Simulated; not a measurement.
Al₃GaN₄

Space group P-43m; the calculation finds a residual pressure of about 5 GPa at this fixed cell. The cell comes from a database of computed structures, not from a measurement.

```
Al Ga N
1.0
     4.40144    0.00000    0.00000
     0.00000    4.40144    0.00000
     0.00000    0.00000    4.40144
Al Ga N
3 1 4
Direct
  0.50000 0.50000 0.00000
  0.50000 0.00000 0.50000
  0.00000 0.50000 0.50000
  0.00000 0.00000 0.00000
  0.74416 0.74416 0.25584
  0.74416 0.25584 0.74416
  0.25584 0.74416 0.74416
  0.25584 0.25584 0.25584
```

Theory: DFT PBE, scalar-relativistic, plane waves, PAW.

What will a map of ρ − Σ ρ(atoms) show?

Answer. Al–N (1.89 Å): Δρ is +0.19 e/Å³ at the midpoint (close to a masked core, so read it with care). Ga–N (1.95 Å): Δρ is +0.11 e/Å³ at the midpoint (close to a masked core, so read it with care). Over the whole cell, outside the masked cores, the largest gain lies at the edge of the masked core of N, and the largest loss, 0.1 e/Å³, lies 1.0 Å from an aluminium nucleus. The rearranged charge, half the integral of |Δρ|, is about 0.32 e an atom. Bader charges: Al +2.43, Ga +1.53 and N −2.20 e.

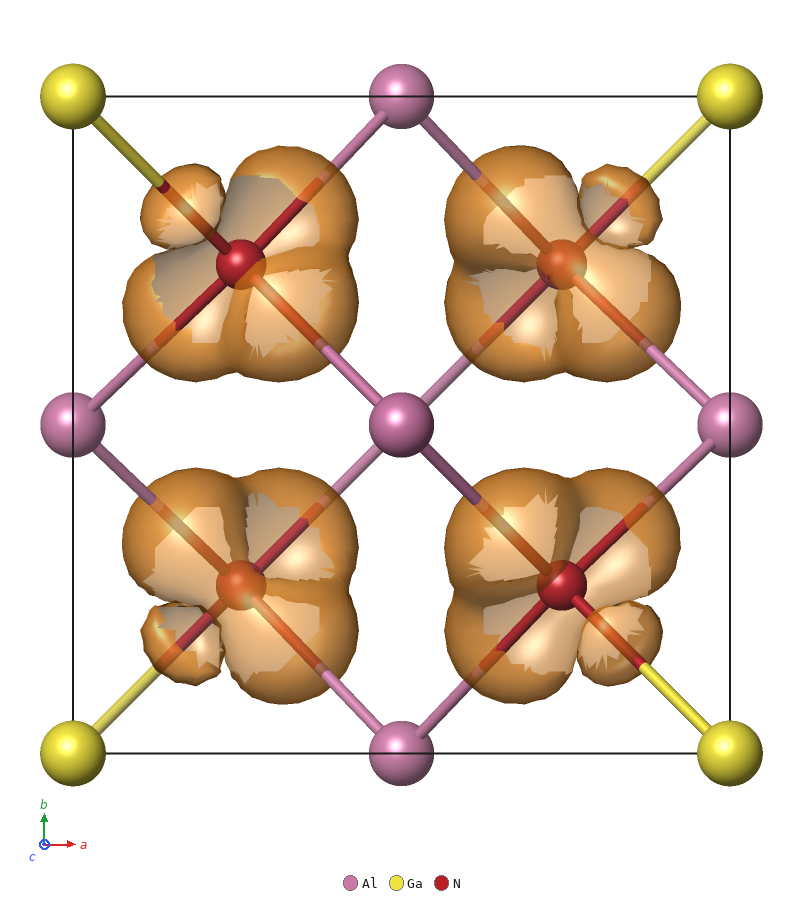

Computed deformation density: orange surfaces at +0.15, none at −0.15 e/Å³, in the conventional cell seen along the c axis (the regions close to the nuclei are left out).

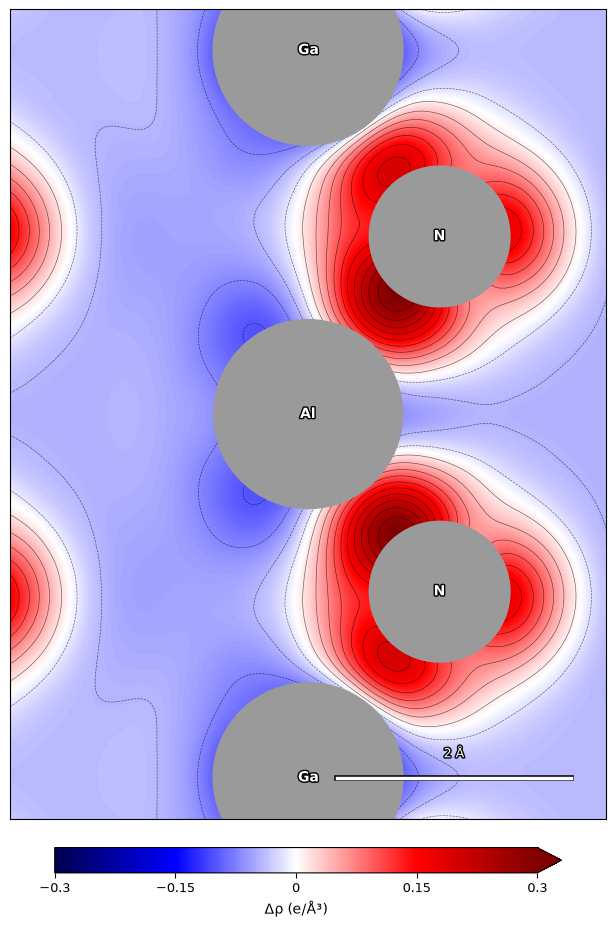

Computed deformation density: a map on the (011̄) plane of the conventional cell, with grey discs over the atomic cores.

Cores are masked to 0.8 Å (Al), 0.8 Å (Ga) and 0.6 Å (N).

The plotted fields are those of the smooth pseudo-waves, so they aren't physical inside the PAW spheres.

Time and hardware: the run behind this (8 atoms in its input) took 95 s of wall time on 2 threads of Arm Neoverse N1, with a peak memory of 0.36 GiB. The command was `dft run input.yaml --threads 2 --pin off --max-ram 4096MiB --backend cpu --events-out ev --progress --plain --runs-dir out`. The host was shared, and the program was a development build.
